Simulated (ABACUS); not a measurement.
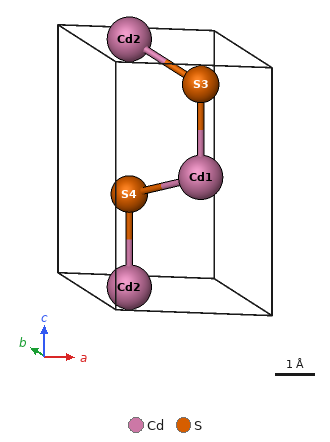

Figure 1. The structure as given in the input (ball-and-stick view of the cell of the calculation, seen slightly off an axis; atoms are numbered from 1 in the order of the input). Near neighbours in the crystal (not all of them lie inside the picture): Cd has 4 S at 2.53 to 2.54 Å; S has 4 Cd at 2.53 to 2.54 Å.

# CdS: band-structure run (part 1 of 2)

- system: CdS (P6₃mc, 4 atoms in the cell)
- method: Kohn-Sham DFT of a periodic cell, PBEsol, GBRV ultrasoft 1.5 PBE, no spin polarisation (ABACUS 3.10.1)

The structure derives from an entry of the Crystallography Open Database. It belongs to a series of runs on one base structure; here: bands on the converged density.

The input
```
INPUT_PARAMETERS
suffix              CdS
calculation         nscf
basis_type          pw
pseudo_dir          ./
symmetry            -1
dft_functional      pbesol
ecutwfc             40.0
pseudo_rcut         10
nspin               1
nbands              28
ks_solver           dav
smearing_method     fd
smearing_sigma      0.00367493
scf_thr             1e-08
scf_nmax            100
mixing_type         broyden
mixing_beta         0.7
ecutrho             320.0
init_chg            file
pw_diag_thr         1e-07
out_band            1
kpar                4
```

File STRU
```
ATOMIC_SPECIES
Cd 112.4140 cd_pbe_v1.uspp.F.UPF
S 32.0600 s_pbe_v1.4.uspp.F.UPF

LATTICE_CONSTANT
7.8423634172

LATTICE_VECTORS
1.0000000000 0.0000000000 0.0000000000
-0.5000000000 0.8660254038 0.0000000000
0.0000000000 0.0000000000 1.6233734940

ATOMIC_POSITIONS
Cartesian

Cd
0.0
2
0.5000000000 0.2886751346 0.8116867470 1 1 1
-0.0000000001 0.5773502692 0.0000000000 1 1 1

S
0.0
2
0.5000000000 0.2886751346 1.4204518072 1 1 1
-0.0000000001 0.5773502692 0.6087650602 1 1 1
```

File KPT
```
K_POINTS
12
Line
0.00000000 0.00000000 0.00000000 10 // G
0.50000000 0.00000000 0.00000000 10 // M
0.33333333 0.33333333 0.00000000 10 // K
0.00000000 0.00000000 0.00000000 10 // G
0.00000000 0.00000000 0.50000000 10 // A
0.50000000 0.00000000 0.50000000 10 // L
0.33333333 0.33333333 0.50000000 10 // H
0.00000000 0.00000000 0.50000000 1 // A
0.50000000 0.00000000 0.50000000 10 // L
0.50000000 0.00000000 0.00000000 1 // M
0.33333333 0.33333333 0.00000000 10 // K
0.33333333 0.33333333 0.50000000 1 // H
```

Hardware: 4 threads of Intel Xeon (Emerald Rapids), 16 GiB of memory available, shared host.

Run as:
```bash
OMP_NUM_THREADS=1 mpirun -np 4 abacus > log
```

The program's output
```
ABACUS v3.10.1

               Atomic-orbital Based Ab-initio Computation at UStc

 ------------------------------------------------------------------------------------

 READING GENERAL INFORMATION
                           global_out_dir = OUT.CdS/
                           global_in_card = INPUT
                               pseudo_dir = ./
                              orbital_dir =
                                    DSIZE = 4
                                    GSIZE = 1

 READING UNITCELL INFORMATION
                                    ntype = 2
                  lattice constant (Bohr) = 7.84236
              lattice constant (Angstrom) = 4.15

 READING ATOM TYPE 1
                               atom label = Cd
                      L=0, number of zeta = 1
                      L=1, number of zeta = 1
                      L=2, number of zeta = 1
             number of atom for this type = 2

 READING ATOM TYPE 2
                               atom label = S
                      L=0, number of zeta = 1
                      L=1, number of zeta = 1
                      L=2, number of zeta = 1
             number of atom for this type = 2

                        TOTAL ATOM NUMBER = 4
CARTESIAN COORDINATES ( UNIT =       7.842363417200 Bohr ).
    atom                   x                   y                   z     mag                  vx                  vy                  vz
tauc_Cd1            0.5000000000        0.2886751346        0.8116867470  0.0000        0.0000000000        0.0000000000        0.0000000000
tauc_Cd2           -0.0000000001        0.5773502692        0.0000000000  0.0000        0.0000000000        0.0000000000        0.0000000000
tauc_S1            0.5000000000        0.2886751346        1.4204518072  0.0000        0.0000000000        0.0000000000        0.0000000000
tauc_S2           -0.0000000001        0.5773502692        0.6087650602  0.0000        0.0000000000        0.0000000000        0.0000000000

                          Volume (Bohr^3) = 678.094
                             Volume (A^3) = 100.483

 Lattice vectors: (Cartesian coordinate: in unit of a_0)
                   +1                  +0                  +0
                 -0.5           +0.866025                  +0
                   +0                  +0            +1.62337
 Reciprocal vectors: (Cartesian coordinate: in unit of 2 pi/a_0)
                   +1            +0.57735                  -0
                   -0             +1.1547                  -0
                   +0                  -0           +0.616001
 The esolver type has been set to : ksdft_pw

                PAO radial cut off (Bohr) = 10

 Read in pseudopotential file is cd_pbe_v1.uspp.F.UPF
                     pseudopotential type = US
          exchange-correlation functional = PBE
                 nonlocal core correction = 1
                        valence electrons = 12
                                     lmax = 2
                           number of zeta = 3
                     number of projectors = 6
                           L of projector = 0
                           L of projector = 0
                           L of projector = 1
                           L of projector = 1
                           L of projector = 2
                           L of projector = 2
 XC functional updated to : pbesol
          exchange-correlation functional = PBESOL
                PAO radial cut off (Bohr) = 10

 Read in pseudopotential file is s_pbe_v1.4.uspp.F.UPF
                     pseudopotential type = US
          exchange-correlation functional = PBE
                 nonlocal core correction = 1
                        valence electrons = 6
                                     lmax = 2
                           number of zeta = 2
                     number of projectors = 6
                           L of projector = 0
                           L of projector = 0
                           L of projector = 1
                           L of projector = 1
                           L of projector = 2
                           L of projector = 2
 XC functional updated to : pbesol
          exchange-correlation functional = PBESOL
     initial pseudo atomic orbital number = 26

 SETUP THE ELECTRONS NUMBER
            electron number of element Cd = 12
      total electron number of element Cd = 24
             electron number of element S = 6
       total electron number of element S = 12
            AUTOSET number of electrons:  = 36
                           occupied bands = 18
                                   NBANDS = 28
                                   NLOCAL = 36

 SETUP THE PLANE WAVE BASIS
 energy cutoff for charge/potential (unit:Ry) = 160
            fft grid for charge/potential = [ 32, 32, 54 ]
                        fft grid division = [ 1, 1, 1 ]
        big fft grid for charge/potential = [ 45, 45, 75 ]
                                     nbxx = 151875
                                     nrxx = 55296

 SETUP PLANE WAVES FOR CHARGE/POTENTIAL
                    number of plane waves = 23199
                         number of sticks = 673

 PARALLEL PW FOR CHARGE/POTENTIAL
     PROC   COLUMNS(POT)             PW
        1            673          23199
 --------------- sum -------------------
        1            673          23199
                            number of |g| = 1151
                                  max |g| = 249.161
                                  min |g| = 0

 energy cutoff for dense charge/potential (unit:Ry) = 320
      fft grid for dense charge/potential = [ 45, 45, 75 ]
                                     nrxx = 151875

 SETUP PLANE WAVES FOR dense CHARGE/POTENTIAL
                    number of plane waves = 65677
                         number of sticks = 1369

 PARALLEL PW FOR dense CHARGE/POTENTIAL
     PROC   COLUMNS(POT)             PW
        1           1369          65677
 --------------- sum -------------------
        1           1369          65677
                            number of |g| = 3466
                                  max |g| = 498.494
                                  min |g| = 0

----------- Double Check Mixing Parameters Begin ------------
mixing_type: broyden
mixing_beta: 0.7
mixing_gg0: 1
mixing_gg0_min: 0.1
mixing_ndim: 8
----------- Double Check Mixing Parameters End ------------

 SETUP K-POINTS
                                    nspin = 1
                                   nkstot = 93
K-POINTS DIRECT COORDINATES
 KPOINTS    DIRECT_X    DIRECT_Y    DIRECT_Z  WEIGHT
       1  0.00000000  0.00000000  0.00000000  1.0000
       2  0.05000000  0.00000000  0.00000000  1.0000
       3  0.10000000  0.00000000  0.00000000  1.0000
       4  0.15000000  0.00000000  0.00000000  1.0000
       5  0.20000000  0.00000000  0.00000000  1.0000
       6  0.25000000  0.00000000  0.00000000  1.0000
       7  0.30000000  0.00000000  0.00000000  1.0000
       8  0.35000000  0.00000000  0.00000000  1.0000
       9  0.40000000  0.00000000  0.00000000  1.0000
      10  0.45000000  0.00000000  0.00000000  1.0000
      11  0.50000000  0.00000000  0.00000000  1.0000
      12  0.48333333  0.03333333  0.00000000  1.0000
      13  0.46666667  0.06666667  0.00000000  1.0000
      14  0.45000000  0.10000000  0.00000000  1.0000
      15  0.43333333  0.13333333  0.00000000  1.0000
      16  0.41666666  0.16666666  0.00000000  1.0000
      17  0.40000000  0.20000000  0.00000000  1.0000
      18  0.38333333  0.23333333  0.00000000  1.0000
      19  0.36666666  0.26666666  0.00000000  1.0000
      20  0.35000000  0.30000000  0.00000000  1.0000
      21  0.33333333  0.33333333  0.00000000  1.0000
      22  0.30000000  0.30000000  0.00000000  1.0000
      23  0.26666666  0.26666666  0.00000000  1.0000
      24  0.23333333  0.23333333  0.00000000  1.0000
      25  0.20000000  0.20000000  0.00000000  1.0000
      26  0.16666666  0.16666666  0.00000000  1.0000
      27  0.13333333  0.13333333  0.00000000  1.0000
      28  0.10000000  0.10000000  0.00000000  1.0000
      29  0.06666667  0.06666667  0.00000000  1.0000
      30  0.03333333  0.03333333  0.00000000  1.0000
[... 63 further k points ...]

           k-point number in this process = 24
       minimum distributed K point number = 23

[... K-POINTS CARTESIAN COORDINATES: 24 rows ...]

[... K-POINTS DIRECT COORDINATES: 24 rows ...]

 SETUP PLANE WAVES FOR WAVE FUNCTIONS
     energy cutoff for wavefunc (unit:Ry) = 40
              fft grid for wave functions = [ 32, 32, 54 ]
                    number of plane waves = 3693
                         number of sticks = 199

 PARALLEL PW FOR WAVE FUNCTIONS
     PROC   COLUMNS(POT)             PW
        1            199           3693
 --------------- sum -------------------
        1            199           3693

 SETUP NONLOCAL PSEUDOPOTENTIALS IN PLANE WAVE BASIS
 Cd non-local projectors:
 projector 1 L=0
 projector 2 L=0
 projector 3 L=1
 projector 4 L=1
 projector 5 L=2
 projector 6 L=2
 S non-local projectors:
 projector 1 L=0
 projector 2 L=0
 projector 3 L=1
 projector 4 L=1
 projector 5 L=2
 projector 6 L=2
      TOTAL NUMBER OF NONLOCAL PROJECTORS = 72

 Init Non-Local PseudoPotential table :
 Init Non-Local-Pseudopotential done.

                                     npwx = 2914

 Make real space PAO into reciprocal space.
       max mesh points in Pseudopotential = 767
     dq(describe PAO in reciprocal space) = 0.01
                                    max q = 763

 number of pseudo atomic orbitals for Cd is 3
WARNING: norm of atomic wavefunction # 2 of atomic type Cd is 0.99999, renormalized
WARNING: norm of atomic wavefunction # 3 of atomic type Cd is 0.999009, renormalized

 number of pseudo atomic orbitals for S is 2
WARNING: norm of atomic wavefunction # 2 of atomic type S is 0.999995, renormalized

 -------------------------------------------
 NONSELF-CONSISTENT
 -------------------------------------------
                                 init_chg = file
 try to read charge from file
 Read in the charge density: OUT.CdS//CdS-CHARGE-DENSITY.restart
```
